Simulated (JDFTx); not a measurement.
# A series of single points on ThS

System: ThS (2 atoms in the cell).
Method: Kohn-Sham DFT of a periodic cell, PBE, PseudoDojo-SR-PBE-0.5-standard + unnamed-code-NC-SR-PBE, no spin polarisation (JDFTx 1.7.0 (patched build)).

The 6 runs differ only in the geometry, by an even scaling of the cell at fixed fractional positions. The structure derives from an entry of the Crystallography Open Database.

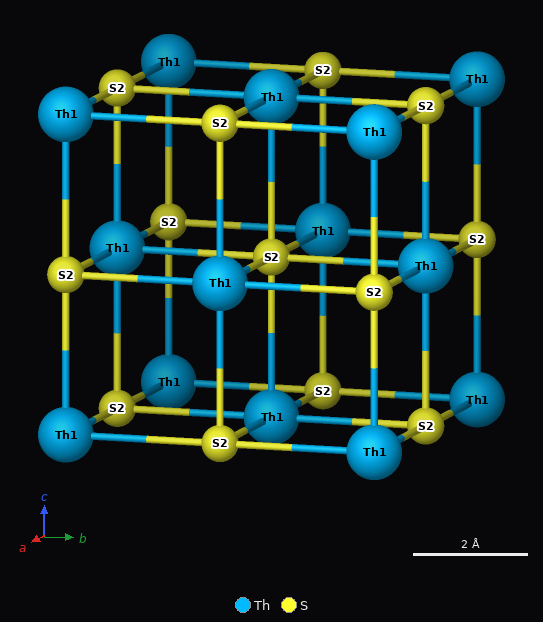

Figure 1. The structure of run 4 (ball-and-stick view of the cell 4 times as large as that of the calculation, set on its symmetry axes, seen slightly off an axis; atoms are numbered from 1 in the order of the input). An atom can appear more than once, as a periodic image.

**Input of run 4**
```
lattice \
    0.0000000000     5.4042673399     5.4042673399 \
    5.4042673399     0.0000000000     5.4042673399 \
    5.4042673399     5.4042673399     0.0000000000
coords-type Lattice
ion Th     0.0000000000     0.0000000000     0.0000000000 1
ion S      0.5000000000     0.5000000000     0.5000000000 1

ion-species pseudo/Th.upf
ion-species pseudo/S.upf
elec-cutoff 35 280
elec-ex-corr gga-PBE
kpoint-folding 8 8 8
elec-smearing Fermi 0.0018374661
elec-n-bands 21
electronic-SCF nIterations 100 energyDiffThreshold 1e-09
electronic-minimize nIterations 30 energyDiffThreshold 1e-7
forces-output-coords Cartesian

dump-name run.$VAR
dump End Ecomponents EigStats BandEigs Kpoints Forces Stress ElecDensity Dtot KEdensity
```

Command:
```bash
jdftx -c 1 -i ThS.in -o ThS.out
```

Run 2 differs from it as follows:
```diff
-    0.0000000000     5.4042673399     5.4042673399 \
-    5.4042673399     0.0000000000     5.4042673399 \
-    5.4042673399     5.4042673399     0.0000000000
+    0.0000000000     5.3326792108     5.3326792108 \
+    5.3326792108     0.0000000000     5.3326792108 \
+    5.3326792108     5.3326792108     0.0000000000
```

**Results, with one run withheld**

| run | volume per atom (Å³) | free energy per atom, from the lowest run given (meV) | pressure (GPa) |
| --- | --- | --- | --- |
| 1 | 22.013 | 33.45 | 8.21 |
| 2 | 22.472 | ? | ? |
| 3 | 22.931 | 3.46 | 2.46 |
| 4 | 23.389 | 0.00 | −0.01 |
| 5 | 23.848 | 3.19 | −2.20 |
| 6 | 24.306 | 12.34 | −4.17 |

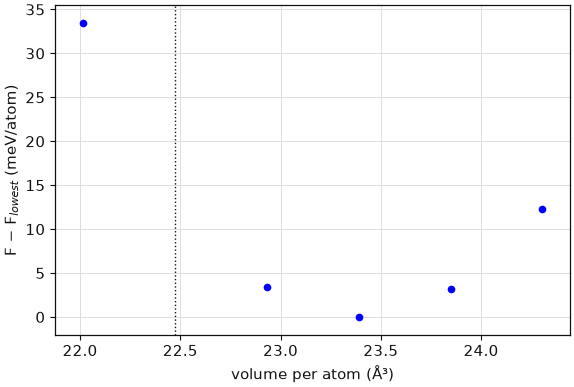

Figure 2. Free energy per atom of the runs given; the dotted line marks run 2.

Fit the runs given and predict run 2.

A cubic polynomial in V^(−2/3) (the Birch–Murnaghan form), fitted to the 5 runs given, misses them by under 0.01 meV per atom. With x = V^(−2/3) − 0.12267 Å⁻², it reads F = 0.21368 + 1052.5 x + 1.303e+06 x² + 2.3035e+06 x³ (meV per atom). At run 2 it gives 14.33 meV per atom, and the run itself gives 14.32. The slope of the fit gives a pressure −dF/dV of 5.18 GPa there, and the run prints 5.18 GPa. The fit has its minimum at 23.391 Å³ per atom, where V d²F/dV² gives 118 GPa: the bulk modulus at this level, since symmetry fixes the shape and the positions.

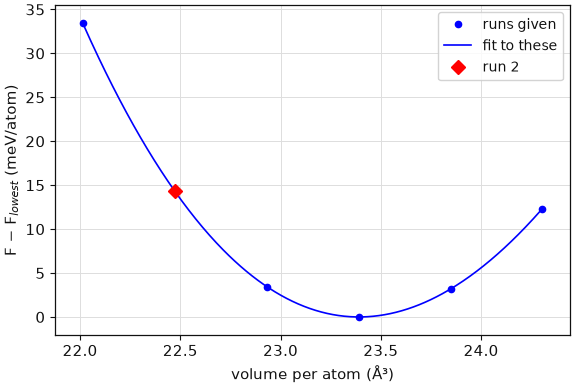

Figure 3. The fit and the withheld run.

**Some lines of the output (run 2)**
```
[...]
unit cell volume = 303.296
     Etot =     -181.2619764456810572
        F =     -181.2625655609894579
	HOMO-LUMO gap: +0.000519
	Optical gap  : +0.009883 at state 23 ( [ +0.125000 +0.250000 -0.375000 ] spin 0 )
```

Notes: Spin–orbit coupling is left out, which matters for Th.

Timing: 6 timed runs behind this (PBE equation of state; inputs of 2 atoms) needed 77 s to 2.3 min of wall time each (median 2.1 min), on one thread of Intel Xeon 6975P-C (Granite Rapids). The hosts were shared with other jobs, which can slow a run.
